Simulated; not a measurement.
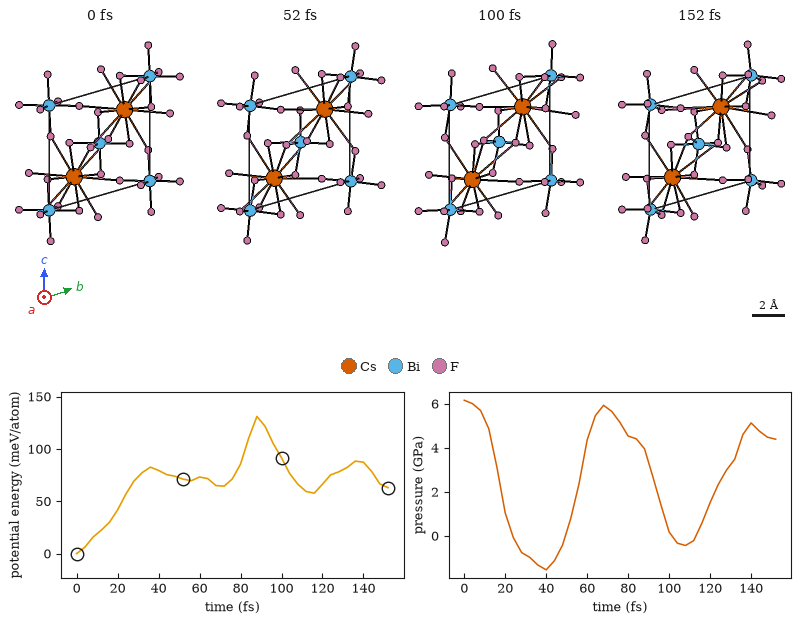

A Born-Oppenheimer molecular dynamics run of a 16-atom cell of CsBiF$_{6}$ (set up in R-3), 152 fs long. Frames and the history of the run. The picture is a ball-and-stick view of the simulation cell, seen along the a axis. Bonds to atoms that aren't drawn are left out.

These are results of DFT PBE, scalar-relativistic, plane waves, PAW, not measurements. Run with plane-wave cutoff 420 eV; k-point mesh 3 × 3 × 3; Fermi-Dirac smearing 0.103 eV; volume 1.04 times that of the reference cell; Langevin thermostat (NVT); set temperature 1200 K; time step 4 fs; friction 0.05 per fs.

### What do the frames and curves show?

The mean temperature in the second half is 1092 K (standard deviation 264 K). The potential energy in the second half lies on average 83.1 meV per atom above the first frame. The mean pressure there is 2.8 GPa. In the second half of the run the atoms are, in the root-mean-square, this far from where they began (common drift taken out): F 0.48 Å, Cs 0.24 Å, Bi 0.12 Å. The run lasts only 152 fs, too short to tell vibration from diffusion. The time step of 4 fs is long for the fastest vibrations here (lightest element fluorine).

The run took roughly 8 core-minutes on a shared host.
